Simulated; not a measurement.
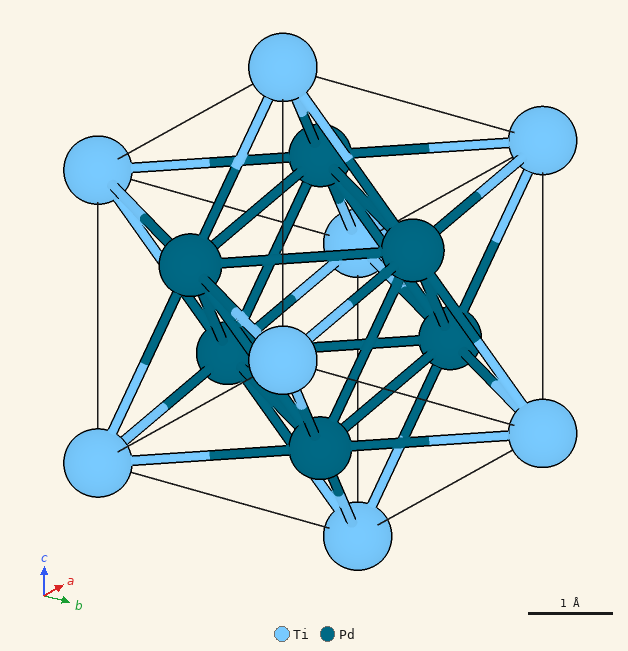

Ball-and-stick representation of a periodic structure, projected from a general direction. The conventional unit cell is drawn as a box.

A stick is drawn for Pd–Pd up to 3.02 Å, Pd–Ti up to 3.02 Å (cut-off distances).

Work out the formula from the picture.

TiPd₃. The cell holds 1 Ti, 3 Pd, counting shared atoms by their share.

Which of the Bravais lattices applies?

Primitive cubic.

Name the space group.

Pm-3m (No. 221), with Ti on 1a and Pd on 3c.

Give the prototype.

Cu₃Au (L1₂) type.

Does the bonding give isolated units, chains, sheets or a framework?

The bonds build a three-dimensional framework.

Its origin is a structure as deposited in the Crystallography Open Database. The cell was then strained or its atoms displaced on purpose. A calculation with the program used it as input.

At this level of theory the run's own cell isn't at rest (compressed, at 5 GPa), so its distances can differ from those at equilibrium, the more so the softer the solid.

Run time: the run behind this (4 atoms in its input) took 2.2 min of wall time on one thread of Arm Neoverse V1, with a peak memory of 0.69 GiB. Command: `dft run input.yaml --threads 1 --pin off --max-ram 4096MiB --backend cpu --events-out ev --progress --plain --runs-dir out`. The host was shared, and the program was a development build.
